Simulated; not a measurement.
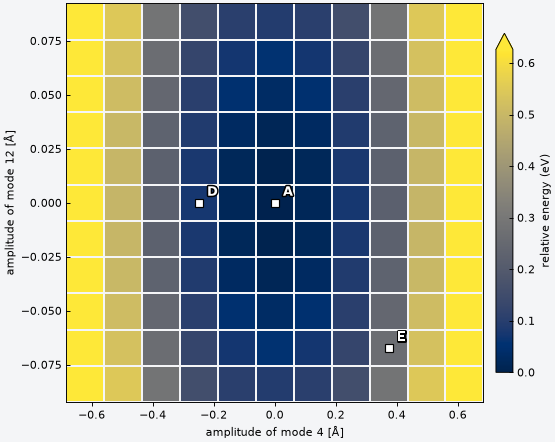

ZrO₂ (P4_2/nmc, No. 137; 6 atoms in the cell). The energy is mapped over two normal modes frozen in (zone-centre modes of the 6-atom cell of this scan). The first coordinate is: amplitude of mode 4 (115 cm⁻¹), largest displacement; the second: amplitude of mode 12 (434 cm⁻¹), largest displacement. Nothing is relaxed (the cell and all other modes fixed). The scan uses an 11 × 11 grid; 36 points were computed and 85 follow by symmetry. Points are written as (first, second). Energies: eV per cell, counted from the lowest grid point. Level of theory: DFT PBEsol, scalar-relativistic, plane waves, PAW. Settings: cutoff 520 eV, k-mesh 6×6×6, gaussian smearing 0.05 eV, no spin polarisation.

In the figure: one coloured cell a grid point, one colour for all values above the top of the scale, lettered points.

### Is D the lowest point of the computed grid?

No. D lies 0.08 eV above the lowest grid point, which is at (0.000 Å, 0.000 Å).

### Rank the lettered points by energy, lowest first.

A (0.00 eV), D (0.08 eV), E (0.26 eV).

PAW datasets: the set soft_1.

The run behind this (6 atoms in its input) took 6.5 min of wall time on 2 threads of Arm Neoverse V1. Command: `dft run input.yaml --threads 2 --pin off --max-ram 4096MiB --backend cpu --events-out ev --progress --plain --runs-dir out`. The host was shared, and the program was a development build.
